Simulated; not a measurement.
Consider P12S (slab).

```
CELL_PARAMETERS angstrom
6.64505 0.00000 0.00000
-1.66126 5.09576 0.00000
0.00000 0.00000 24.65108
ATOMIC_POSITIONS crystal
P 0.44681 0.78724 0.34481
P 0.94681 0.78724 0.34481
P 0.19681 0.78724 0.40502
P 0.69681 0.78724 0.40502
P 0.30319 0.21276 0.42933
P 0.80319 0.21276 0.42933
P 0.03333 0.15099 0.49509
P 0.53511 0.15810 0.48965
P 0.45124 0.72071 0.49085
P 0.93841 0.68541 0.48595
P 0.15845 0.56107 0.53966
P 0.69141 0.66456 0.55194
S 0.86456 0.05641 0.57468
```

Relaxed with some atoms or directions held in place (force components of up to 1.5 eV/Å remain).

These are results of DFT PBE+D3(BJ), scalar-relativistic, plane waves, PAW, not measurements.

Predict the valence pseudo-density and electron localisation function between the atoms.

Answer. P–P (2.28 Å): the density is about 0.7 e/Å³ at the midpoint; the ELF peaks at about 0.90 between the atoms.

Does the calculation make it a metal, or give it a gap?

Answer. It is metallic or semimetallic at this level of theory: no gap opens.

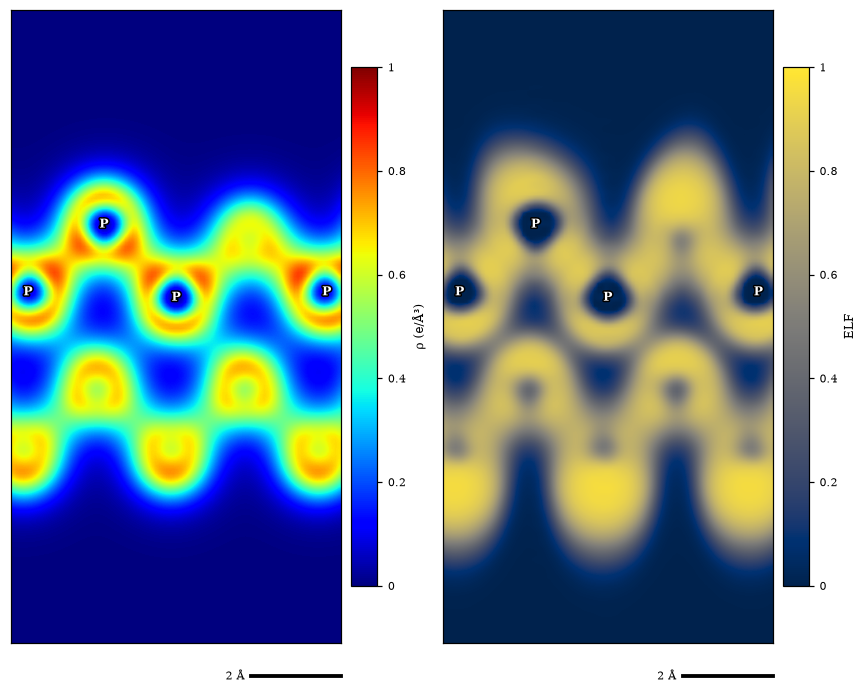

Computed valence pseudo-density and electron localisation function on the (010) plane of the calculation cell, a cut from vacuum to vacuum, in this order. Atoms just off the plane (P, 0.5 Å away) can leave unmarked features too.

In a PAW calculation such maps are meaningful between the atoms, not at the nuclei.

Timing: the PBE+D3(BJ) relaxation behind this (13 atoms in its input) needed 2.6 min on 4 threads of Intel Xeon Platinum 8375C (Ice Lake), with a peak memory of 1.6 GiB. Command: `dft run input.yaml --threads 4 --pin off --max-ram 10240MiB --backend cpu --events-out ev --progress --plain --runs-dir out`. The host was shared, so the time is rough. The program was a development build.
